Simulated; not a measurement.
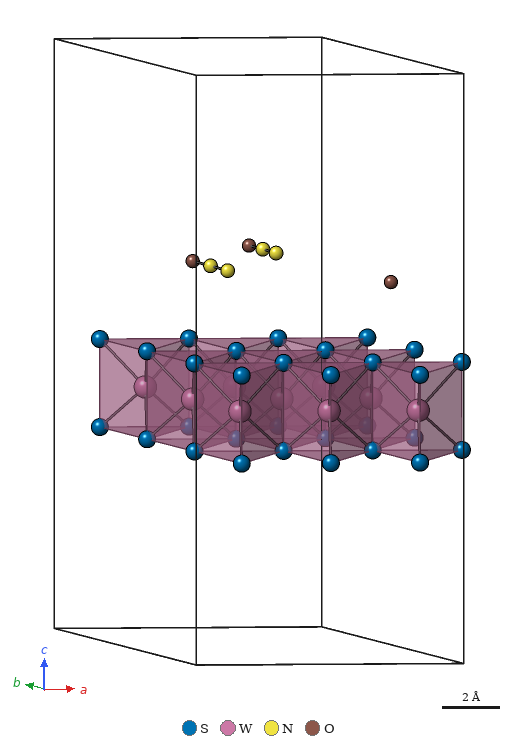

Drawn in the polyhedral manner and seen from the side at a slight tilt. The parallelepiped is the simulation cell. Some neighbours outside the box are added.

W₉S₁₈N₄O₂, a = 9.47 Å, b = 9.47 Å, c = 21.15 Å, α = 90.00°, β = 90.00°, γ = 120.00°.

All computed values are from DFT PBE+D3(BJ), scalar-relativistic, plane waves, PAW. Settings: 420 eV cutoff, a 2×2×1 grid in reciprocal space, Gaussian smearing of 0.05 eV, no spin polarisation.

**Predict the gap.**

A semiconductor at this level, with a gap of 1.93 eV on the k-mesh (the true edges may lie between mesh points, so the gap can be somewhat smaller).

The cell started as a structure based on an entry of the Crystallography Open Database, from which, or from its relaxed cell, a slab was cut and an adsorbate added. Earlier steps of the study, as a rule a relaxation of our own, may have changed the cell and positions, so they can lie some per cent off the listed ones. It was run through an electronic-structure code as a DFT input.

The PBE+D3(BJ) single point behind this (33 atoms in its input) took 55 s (wall time) on 4 threads of Intel Xeon at 2.5 GHz (Skylake/Cascade Lake), with a peak memory of 5 GiB. The host was shared with other jobs. The program was a development build.
